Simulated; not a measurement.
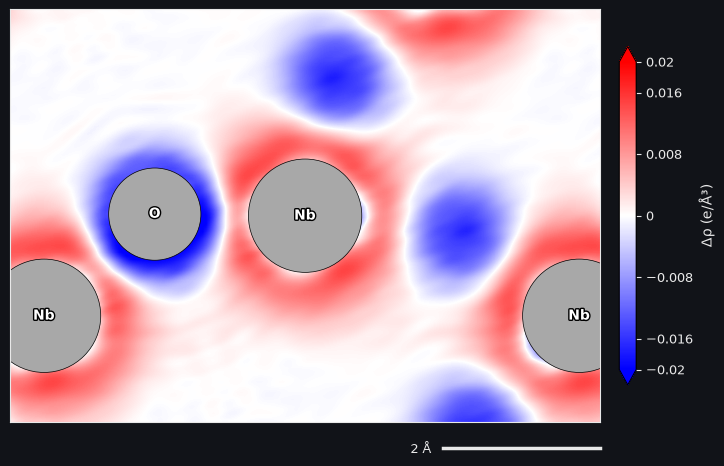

Nb₂O₅. Difference of the valence pseudo-densities of two functionals at the same geometry, on the (001) plane of the calculation cell: PBE less r2SCAN.

Both computed with an electronic-structure code (plane waves, PAW), on the same k-point mesh. Grey discs cover the atomic cores.

What does the difference map show?

Against r2SCAN, PBE gives more density around Nb (+0.006 e/Å³ on average at 1.1 Å from the nucleus), less density around O (−0.013 e/Å³ on average at 0.7 Å from the nucleus) and a change of +0.004 e/Å³ at the midpoint of Nb–O.

Cost: of two timed runs behind this, the shorter needed 14 s of wall time and the longer 21 s, on 4 threads of Intel Xeon Platinum 8488C (Sapphire Rapids). Shared hosts; development build.
